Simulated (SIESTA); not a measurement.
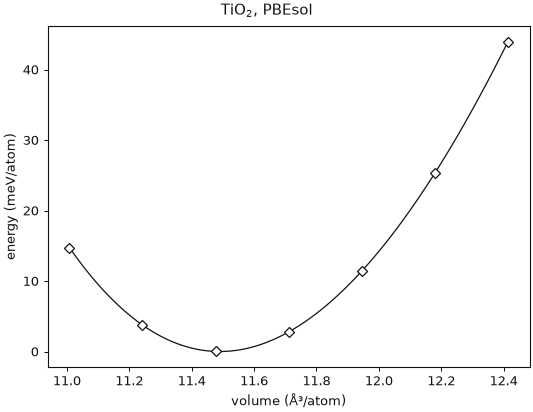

The picture above shows the energy against volume for TiO₂, space group C2/c (No. 15).

The given structure:
```cif
data_structure
_symmetry_space_group_name_H-M 'P 1'
_symmetry_Int_Tables_number 1
_cell_length_a 3.8273
_cell_length_b 3.8273
_cell_length_c 5.4720
_cell_angle_alpha 109.893
_cell_angle_beta 109.893
_cell_angle_gamma 90.013
_cell_volume 70.26
loop_
_atom_site_label
_atom_site_type_symbol
_atom_site_fract_x
_atom_site_fract_y
_atom_site_fract_z
_atom_site_occupancy
Ti1 Ti 0.86589 0.13411 0.75000 1
Ti2 Ti 0.13411 0.86589 0.25000 1
O1 O 0.08876 0.33122 0.16715 1
O2 O 0.91124 0.66878 0.83285 1
O3 O 0.66878 0.91124 0.33285 1
O4 O 0.33122 0.08876 0.66715 1
```

Computed with SIESTA 5.4.2: DFT in numerical atomic orbitals with pseudopotentials, no spin polarisation; energies at scaled volumes of the given cell, shape and fractions fixed, counted from the fit's minimum, third-order Birch-Murnaghan fit. Level: PBEsol.

| setting | value |
| --- | --- |
| k mesh | 6×6×4 |
| occupations | Fermi–Dirac |
| smearing width | 0.05 eV |
| potentials | PseudoDojo 0.4 standard, converted to PSML, two zetas on semicore shells |
| program settings | basis DZP, mesh cutoff 800 Ry |

This calculation gives: equilibrium volume 11.49 Å³/atom and bulk modulus 217 GPa.

Now the level changes from PBEsol to LDA. Predict the effect.

The equilibrium volume falls from 11.49 to 11.22 Å³/atom (−2.3 %) and the bulk modulus rises from 217 to 232 GPa (+6.9 %).

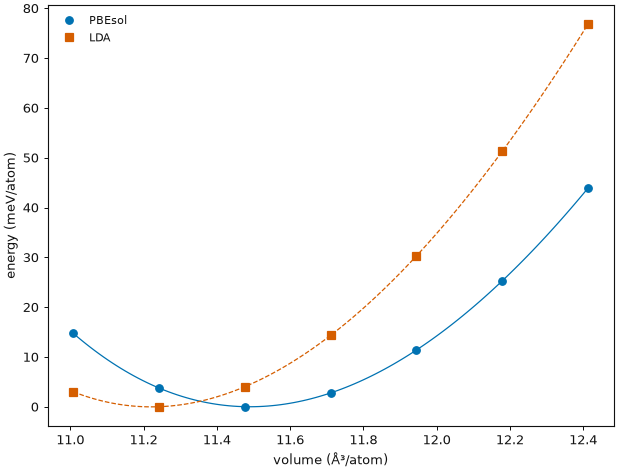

The two results together.

For both, limits of the calculation: mulliken charges of long orbitals; shape and atomic fractions are frozen while scaling, which makes layered, chain and framework solids too stiff.

V0 and the bulk modulus come from third-order Birch–Murnaghan fits.

Wall times with 6 atoms in the input: LDA single point (7 runs), 4.5 to 5.5 min each; PBEsol single point (7 runs), 4.8 to 6 min each; LDA equation of state, 36 min; PBEsol equation of state, 38 min. They ran on one thread of Intel Xeon at 2.5 GHz (Skylake/Cascade Lake). The times give a sense of scale, and aren't a controlled comparison. The hosts were shared, so the times are rough.
